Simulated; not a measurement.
A periodic structure is given below.

```xyz
8
Lattice="5.5684 0.0000 0.0000 0.0000 5.5684 0.0000 0.0000 0.0000 5.3716" Properties=species:S:1:pos:R:3 pbc="T T T"
Si    1.4063    1.4063    1.3575
Si    0.0000    2.7842    2.6858
Si    2.7842    2.7842    0.0000
Si    2.7842    0.0000    2.6858
Si    4.1620    1.4063    4.0142
Si    4.1620    4.1620    1.3575
Si    1.4063    4.1620    4.0142
Ge    0.0000    0.0000    0.0000
```

**Before looking at a picture, describe the arrangement of atoms.**

The solid is Si₇Ge. The structure has P-42m (No. 111) symmetry and a primitive tetragonal lattice. The cell comprises 1 formula unit: 7 Si, 1 Ge. Ge is linked to four Si in a tetrahedral arrangement at 2.41 Å. Si takes three kinds of site: 4n with three Si and one Ge in a tetrahedral arrangement (2.37 Å to Si, 2.41 Å to Ge); 2f with four Si in a tetrahedral arrangement at 2.38 Å; 1d with four Si in a tetrahedral arrangement at 2.37 Å. The bonds build a three-dimensional framework.

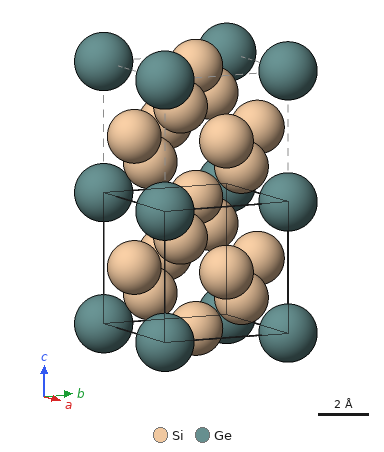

The crystal in a space-filling representation, seen slightly off an axis. Solid lines give the conventional unit cell, repeated here 1×1×2 times. Colours: silicon light orange, germanium teal.

Source of the structure: a structure listed in the Materials Project. Later steps of the study changed the cell or its atoms. It was run through an electronic-structure code as a DFT input.

Run time: the run behind this (8 atoms in its input, 2 SCF iterations) took 45 s (wall time) on 2 threads of Arm Neoverse V1, with a peak memory of 0.56 GiB. Command: `dft run input.yaml --threads 2 --pin off --max-ram 5120MiB --backend cpu --events-out ev --progress --plain --runs-dir out`. The host was shared, and the program was a development build.
